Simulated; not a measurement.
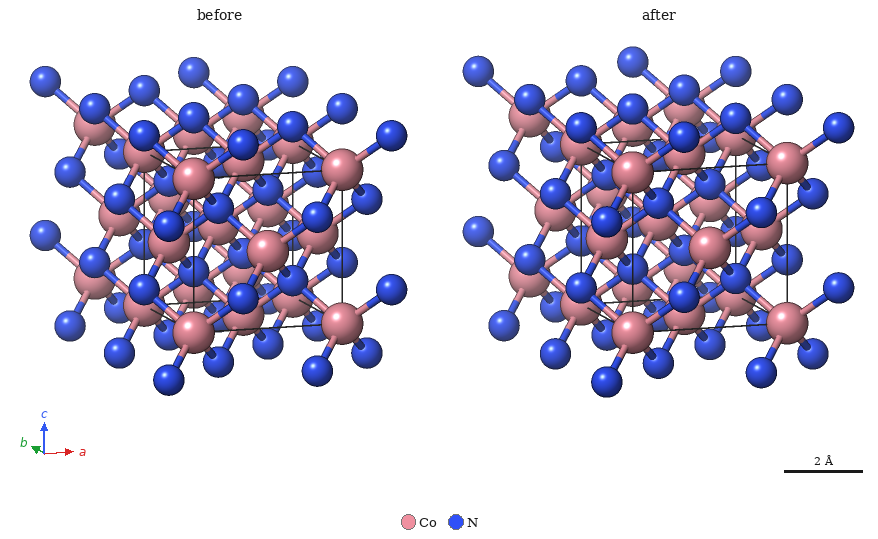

The structure of crystalline CoN (a generated structure, set up in F-43m) (coarse preliminary run) before (left) and after (right) a relaxation, at one scale.

Style: ball-and-stick. Shown: the conventional cell (4 times the calculation's cell), repeated 1 × 2 × 1 with one cell outlined, slightly off an axis. Lengths and directions refer to the drawn axes.

Case: Mn → Co on all its sites, cell and atoms relaxed.

Level of theory: DFT PBEsol, scalar-relativistic, plane waves, PAW.

The input:
```yaml
crystal:
  lattice:
    - [0.0, 2.0166988345, 2.0166988345]
    - [2.0166988345, 0.0, 2.0166988345]
    - [2.0166988345, 2.0166988345, 0.0]
  atoms:
    - { symbol: Co, position: [0.0, 0.0, 0.0] }
    - { symbol: "N", position: [0.25, 0.25, 0.25] }
basis:
  ecutwfc: 420
kpoints:
  mp_grid: { grid: [8, 8, 8] }
hamiltonian:
  xc: pbesol
scf:
  occupations: { method: gaussian, width: 0.1 }
output:
  forces: true
  stress: true
  eigenvalues: true
relax:
  adjacent_minimum: "off"
  f_tol: 0.05
  max_steps: 60
  cell: { stress_tol: 0.5 }
```

What changed between the two?

The energy falls by 126 meV per atom in 4 accepted moves (6 points after the start). All forces vanish by symmetry, so only the cell relaxes. The pressure goes from 43.24 to 0.18 GPa. At 2 points the geometry stayed and the basis and grid were re-selected for the new cell (energy shift of 9.5 meV per atom at most each time). The atoms keep their places relative to the cell (all moves are under 0.005 Å). The volume changes by +12.6 %, with a = b = c 4.033 → 4.197 Å (+4.0 %). Some distances before and after: Co1–N2 1.747 → 1.817 Å. The space group stays F-43m (No. 216). The run took roughly 9 core-seconds on a shared host.
